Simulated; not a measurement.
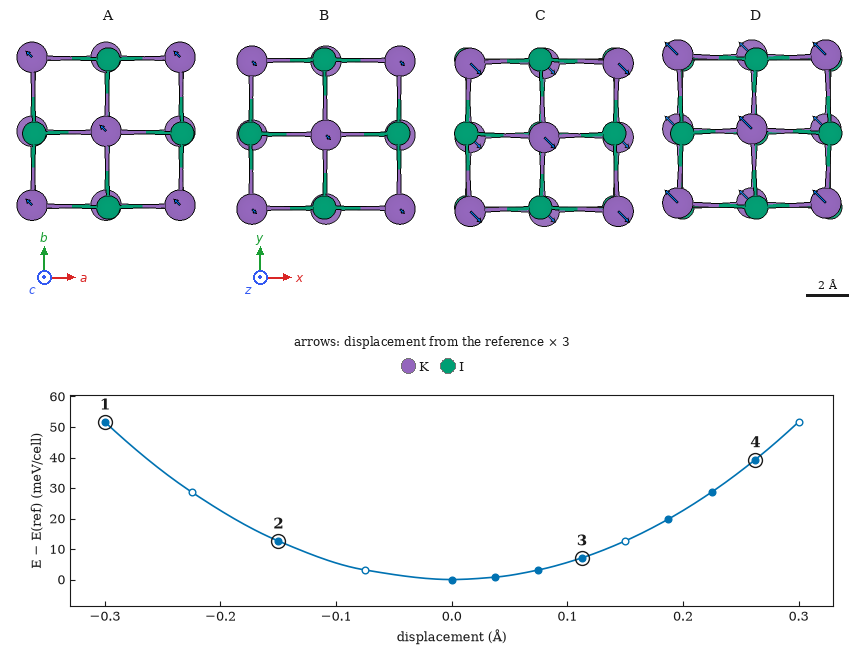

A scan of crystalline KI (Fm-3m): the whole K sublattice is shifted rigidly, along Cartesian [1 -1 0], all else fixed. The frames are shuffled; the numbered points of the plot belong to them. Hollow markers are points alike by symmetry, not computed again. The picture is a ball-and-stick view of the conventional cell (4 times the calculation's cell), seen along the c axis. Blue arrows: displacements from the reference. Lengths and directions refer to the drawn axes.

All numbers below come from DFT PBE, scalar-relativistic, plane waves, PAW. (plane-wave cutoff 420 eV; k-point mesh 6 × 6 × 6; occupations gaussian; smearing width 0.05 eV; no spin polarisation). Energies (free energies at the smearing named) are counted from the cell as listed in its source, which wasn't relaxed.

> Which frame belongs to which numbered point?

Point 1 is frame D (the displacement −0.30 Å, 51.6 meV/cell); 2 is frame A (the displacement −0.15 Å, 12.6 meV/cell); 3 is frame B (the displacement 0.1125 Å, 7.1 meV/cell); 4 is frame C (the displacement 0.2625 Å, 39.3 meV/cell). Of the computed points the lowest is at the displacement 0.00 Å, 0.0 meV/cell. The end points stand at 51.6 meV/cell (−0.30 Å) and 51.6 meV/cell (0.30 Å). The curvature at zero is about 1.1 eV/Å² per cell. The well is symmetric. At the highest point the shortest interatomic distance is 3.32 Å, against 3.52 Å in the reference. The distortion takes the space group from Fm-3m to Imm2.

Timing: 7 of the runs behind this (PBE single point; inputs of 2 atoms) took 1.8 to 7.6 s of wall time each (median 7.3 s), on one thread of Arm Neoverse V1. Launch command: `dft run input.yaml --threads 1 --pin off --max-ram 2560MiB --backend cpu --events-out ev --progress --plain --runs-dir out`. The hosts were shared, and the program was a development build.
